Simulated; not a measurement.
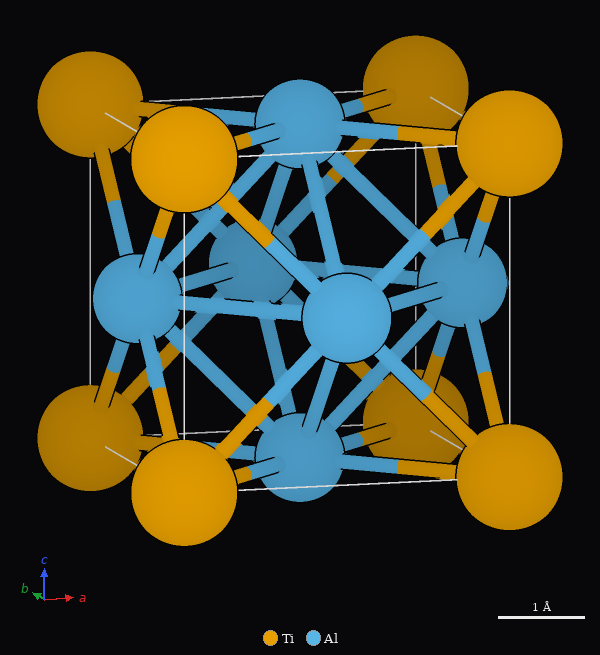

The starting point is a symmetric starting cell of TiAl₃. The picture is a ball-and-stick view of the cell of the calculation, seen slightly off an axis.

The calculation used DFT PBE, scalar-relativistic, plane waves, PAW. (plane-wave cutoff 420 eV; k-point mesh 10 × 10 × 10; occupations gaussian; smearing width 0.1 eV; no spin polarisation)

Change: All lengths are scaled by −1.4 % (volume −4.1 %), the atoms keeping their fractional coordinates. No relaxation follows. The starting cell wasn't computed here and needn't be at equilibrium, so the pressure needn't be due to the change alone.

What is the effect?

Some distances before and after: Al–Ti 2.797 → 2.758 Å, Al–Al 2.797 → 2.758 Å. The space group stays Pm-3m (No. 221). The pressure is 7.2 GPa (not all of it need come from the change, since the unchanged cell can be under pressure at this level too). All forces vanish by symmetry.

Drawn alike, the variant:

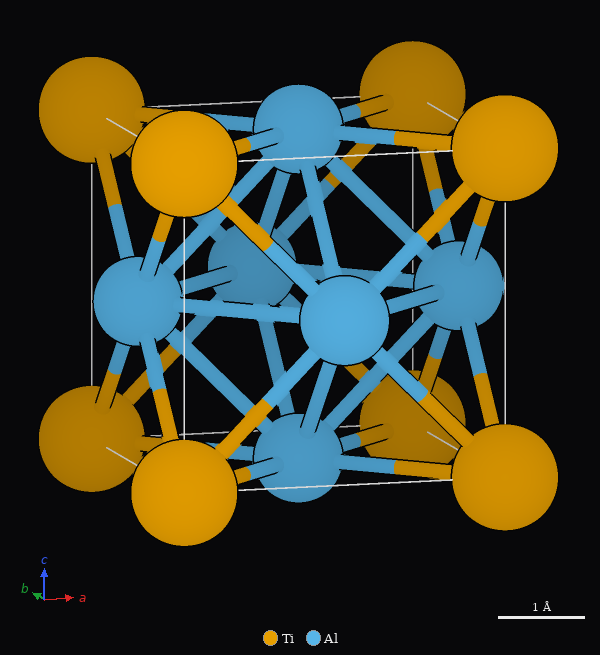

Timing: the PBE single point behind this (4 atoms in its input) took 1.2 s (wall time) on one thread (processor not recorded). Launch command: `dft run input.yaml --threads 1 --pin off --max-ram 1331MiB --backend cpu --events-out ev --progress --plain --runs-dir out`. The program was a development build.
